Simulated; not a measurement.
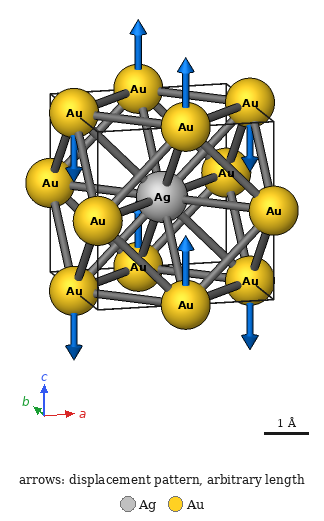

Normal modes of crystalline AgAu3 at 1.02 times its rest volume, at the zone centre. The optical levels lie at 75 (×3), 84 (×3), 135 (×3) cm⁻¹. One mode is drawn. Displacements are drawn as blue arrows; their common scale and sign are arbitrary. A ball-and-stick model of the cell of the calculation, seen slightly off an axis.

Method: DFT PBE, scalar-relativistic, plane waves, PAW. Set-up: plane-wave cutoff 420 eV; k-point mesh 10 × 10 × 10; occupations fermi dirac; smearing width 0.15 eV; no spin polarisation.

The frequencies depend somewhat on the k-mesh and the smearing.

Question: Which of these frequencies is the drawn mode's?

Answer: The level at 75 cm⁻¹. This is the T₂u mode (triply degenerate; one member of the set is drawn), the lowest optical level, silent by symmetry (neither infrared- nor Raman-active). The Ag atoms stay at rest; atoms of one kind move against one another, with no net shift of their sublattice.

Cost: the PBE phonon run behind this took 12 min on 2 threads of Arm Neoverse V1, with a peak memory of 1.8 GiB. Command: `dft run input.yaml --threads 2 --pin off --max-ram 6144MiB --backend cpu --events-out ev --progress --plain --runs-dir out`. The host was shared, so the time is rough. The program was a development build.
